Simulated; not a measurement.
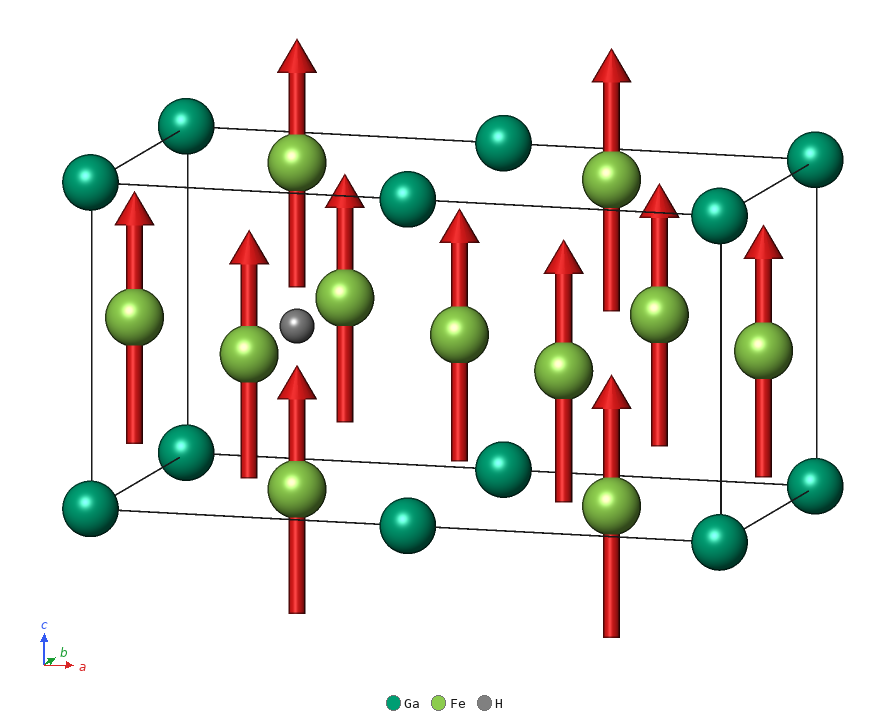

Shown here is a spheres-only view of the crystal, taken slightly off an axis. The box is the simulation cell; atoms on or close to its faces, edges and corners are drawn wherever they repeat. Arrows are the site magnetic moments above 0.25 μB (those induced on non-metal atoms are left out); longer means larger, and red and blue are up and down (without spin-orbit coupling the axis itself is arbitrary).

This is the state reached for Ga2Fe6H. Method used: DFT PBE, scalar-relativistic, plane waves, PAW. It ran with an energy cutoff of 420 eV, Brillouin-zone sampling on a 4×8×8 mesh, Gaussian smearing of 0.1 eV, collinear spins.

Question: How are the moments ordered?

Answer: Ferromagnetic (within this cell). Site moments: 6 Fe +2.0 to +2.3 μB. The net spin moment of the whole cell is 13.4 μB, including what lies between the atoms and on sites without an arrow.

The structure comes from a structure based on an entry of the Crystallography Open Database. The final geometry of a relaxation with DFT PBE, scalar-relativistic, plane waves, PAW is shown.

The PBE cell relaxation behind this (9 atoms in its input) took 1.9 min of wall time on 2 threads of Arm Neoverse V2, with a peak memory of 0.85 GiB. Command: `dft run input.yaml --threads 2 --pin off --max-ram 5120MiB --backend cpu --events-out ev --progress --plain --runs-dir out`. The host was shared, so the time is rough. The program was a development build.
